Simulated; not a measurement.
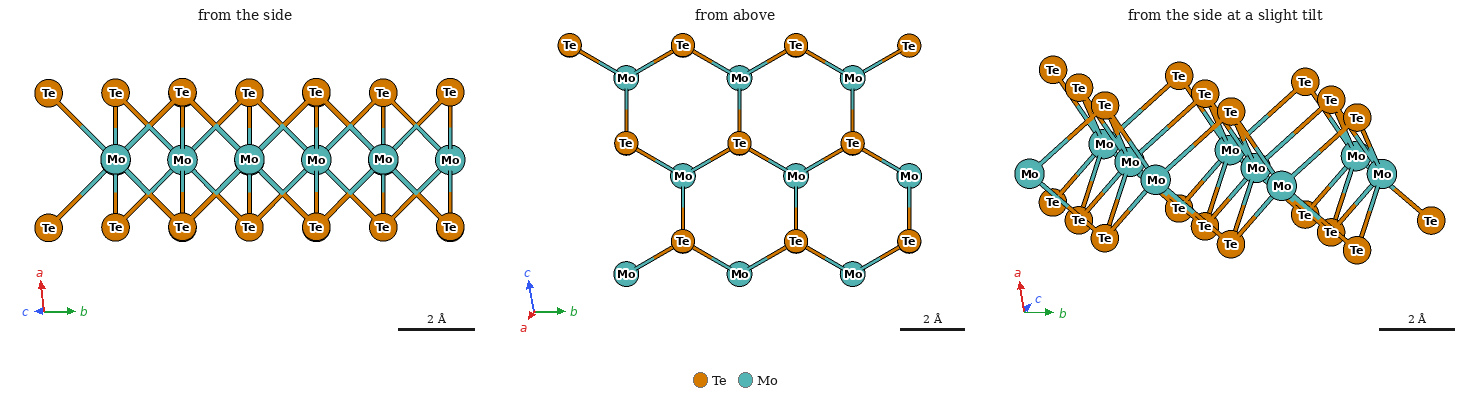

A ball-and-stick picture of a periodic sheet, seen from the side, from above and from the side at a slight tilt. The surface normal points up in side views; the vacuum is left out. 3×1 cells are drawn in the plane, with atoms at the edges repeated.

The cell holds 6 Te, 3 Mo.

> What do the upper and lower surfaces expose?

The top face ends in Te, the bottom face in Te. The two faces are alike.

> Read the thickness off the scale bar.

About 3.6 Å from the lowest to the highest atom.

> Give the sequence of planes from the top.

Three planes: Te / Mo / Te.

> How are the atoms bonded?

The Te atoms are each bonded to three Mo in a trigonal pyramidal arrangement at about 2.7 to 2.9 Å. Each Mo atom is coordinated by six Te in a distorted trigonal prismatic arrangement at about 2.7 to 2.9 Å. The contacts within bonding distance build Te2Mo layers parallel to the surface.

It derives from a structure listed in the Materials Project. The crystal was then opened or pressed together across a cut. It was run through an electronic-structure code as a DFT input.

At this level of theory the run's own cell isn't at rest (forces up to 1.2 eV/Å), so its distances can differ from those at equilibrium, the more so the softer the solid.

Run time: the r2SCAN single point behind this (9 atoms in its input) needed 1.8 min of wall time on 2 threads of Intel Xeon Platinum 8375C (Ice Lake), with a peak memory of 2.4 GiB. Command: `dft run input.yaml --threads 2 --pin off --max-ram 5120MiB --backend cpu --events-out ev --progress --plain --runs-dir out`. The host was shared, so the time is rough. The program was a development build.
